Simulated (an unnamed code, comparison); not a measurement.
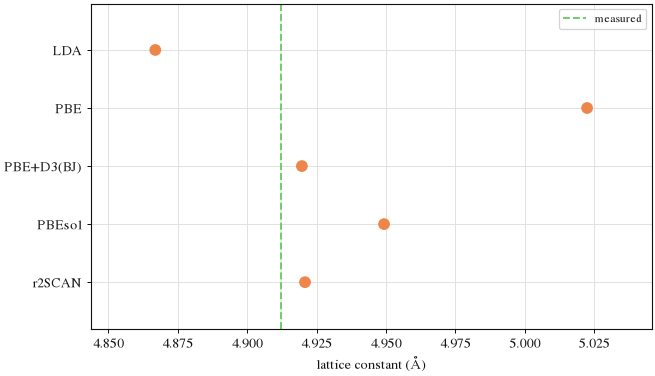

Computed with the unnamed code: density functional and related methods for the ideal system with static nuclei, beside a published experiment.

Caption: Lattice constant a (P3_121, standard setting, hexagonal axes) by several levels of theory beside the measured value for SiO₂ (quartz), space group P3_121 (No. 152).

The measurement: Guinier-Hagg X-ray powder diffraction; quartz mixed with Si internal standard.

Settings: LDA: 420 eV, k mesh 6×6×4, own relaxed cell; PBE: 420 eV, k mesh 6×6×4, own relaxed cell; PBE+D3(BJ): 420 eV, k mesh 6×6×4, own relaxed cell; PBEsol: 420 eV, k mesh 6×6×4, own relaxed cell; r2SCAN: 500 eV, k mesh 6×6×4, own relaxed cell.

The measured value is 4.9121 ± 0.0003 Å. About equally near: PBE+D3(BJ); r2SCAN. From nearest to farthest: PBE+D3(BJ) 4.920 (+0.2 %); r2SCAN 4.921 (+0.2 %); PBEsol 4.949 (+0.8 %); LDA 4.867 (−0.9 %); PBE 5.022 (+2.2 %) (values in Å). The measurement lies within the span of the levels: LDA falls short and PBE overshoots, the usual pattern of over- and underbinding.

Keep in mind: about the measurement: Camera calibration test; angle scale set by silicon standard lines; about the measurement and the calculation: same cell edge of alpha-quartz; measured on a powder, presumably at room temperature, against static nuclei; runs made as convergence tests (coarser mesh, lower cutoff, thinner slab) are left out here.

Notes kept with the whole set of runs made for this paper; some concern runs or levels that aren't shown here:
- Warning in the output of PBE, cutoff lowered to 240 eV probe on 6×6×4, PBE, cutoff lowered to 240 eV prerelax on 6×6×4, PBE, cutoff lowered to 240 eV relax on 6×6×4, PBE, cutoff lowered to 240 eV tight on 6×6×4: Warning: basis.ecutwfc = 240 eV is below the records' recommended 420 eV, and the density's cutoff is lower with it unless basis.ecutrho_ratio is high enough to keep the records' density cutoff: compare with a run at a higher cutoff
- The levels marked 'coarse k mesh' or 'cutoff lowered' are unconverged on purpose, to show what the saving costs.
- The runs used are flagged as follows: the cutoff lies below the one recommended for the datasets (PBE, cutoff lowered to 240 eV probe on 6×6×4, PBE, cutoff lowered to 240 eV prerelax on 6×6×4, PBE, cutoff lowered to 240 eV relax on 6×6×4, PBE, cutoff lowered to 240 eV tight on 6×6×4).

Run times: 15 of the runs behind this (unnamed code; inputs of 9 atoms) needed 2.4 s to 1.9 min of wall time each (median 23 s), on 1 to 4 threads of Arm Neoverse V1 or Arm Neoverse V2. Of these: PBEsol single point, 2.4 s on 4 threads; r2SCAN single point, 5.6 s on 4 threads; PBEsol cell relaxation (2 runs), 15 to 23 s each on 4 threads; PBE+D3(BJ) cell relaxation, 24 s on 4 threads; r2SCAN cell relaxation, 33 s on 4 threads; PBE cell relaxation (6 runs), 20 s to 1.9 min each on 1 to 4 threads. Launch command of the longest: `dft run input.yaml --threads 1 --pin off --max-ram 2560MiB --backend cpu --events-out ev --progress --plain --runs-dir out`. This isn't a like-for-like benchmark. The hosts were shared, and the unnamed code was a development build.
